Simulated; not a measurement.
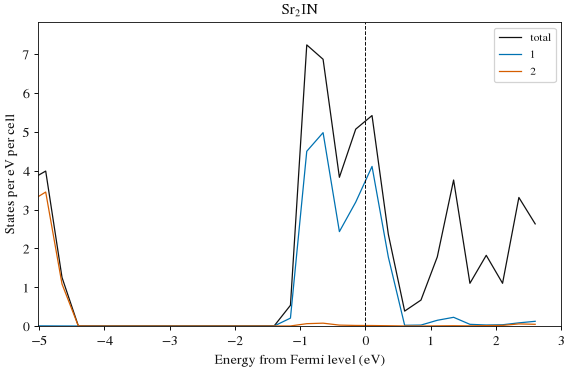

Density of states. Energies are counted from the Fermi level. The partial curves are projected on Löwdin-orthogonalised atomic shells; they sum to less than the total at higher energies, where shells without a projector contribute.

The material is Sr2IN, space group R-3m (No. 166), 4 atoms in the cell, a database entry, rescaled.

DFT with PBE, PAW plane waves, spin-orbit coupling, 6×6×6 k mesh, 420 eV cutoff, Fermi-Dirac smearing of 0.1 eV.

Q: Assign each number in the legend. The candidates: I 5p, N 2p.

A: 1 is N 2p; 2 is I 5p.

Q: Metal or insulator, and how many states lie at the Fermi level?

A: It is a metal. The density of states at the Fermi level is about 5.2 per eV and cell (mean within 0.25 eV), or 1.3 per atom.

The atoms aren't at rest in this cell (largest force 9.0 eV/Å), so the relaxed material can differ. The cell is at 29 GPa in this functional.

The run behind this (4 atoms in its input) needed 76 s of wall time on 2 threads (processor not recorded). The program was a development build.
